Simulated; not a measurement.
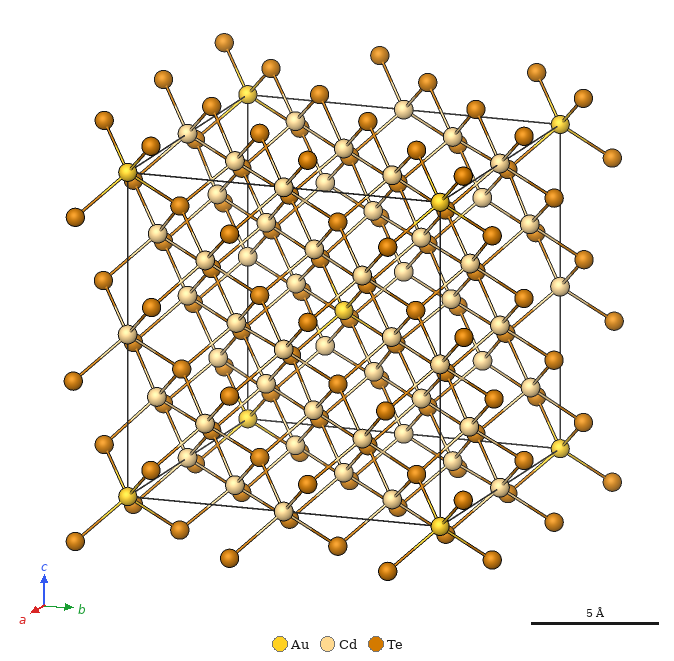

Ball-and-stick representation of a periodic structure, projected slightly off an axis. Thin lines show the drawn cell (a repeat of the simulation cell), with boundary atoms drawn in all their periodic places. Some neighbours outside the box are added.

Lattice: a = 13.24 Å, b = 13.24 Å, c = 13.24 Å, α = 90.00°, β = 90.00°, γ = 90.00°.

The composition is Cd₁₅Te₁₆Au.

What is the coordination of Au?

Answer. Four Te in a tetrahedral arrangement at about 2.8 Å.

What lies around Cd?

Answer. Each Cd has four Te in a tetrahedral arrangement at about 2.9 Å.

Is the bonded network molecular, chain-like, layered or three-dimensional?

Answer. The bonds build a three-dimensional framework.

Origin of the cell: a structure listed in the Materials Project, repeated into a supercell with a point defect put in. The atoms were relaxed in a fixed cell with DFT PBE, scalar-relativistic, plane waves, PAW.

Time and hardware: the PBE relaxation behind this (32 atoms in its input) took 17 min on 4 threads of Intel Xeon at 2.7 GHz, with a peak memory of 7.2 GiB. The host was shared, and the program was a development build.
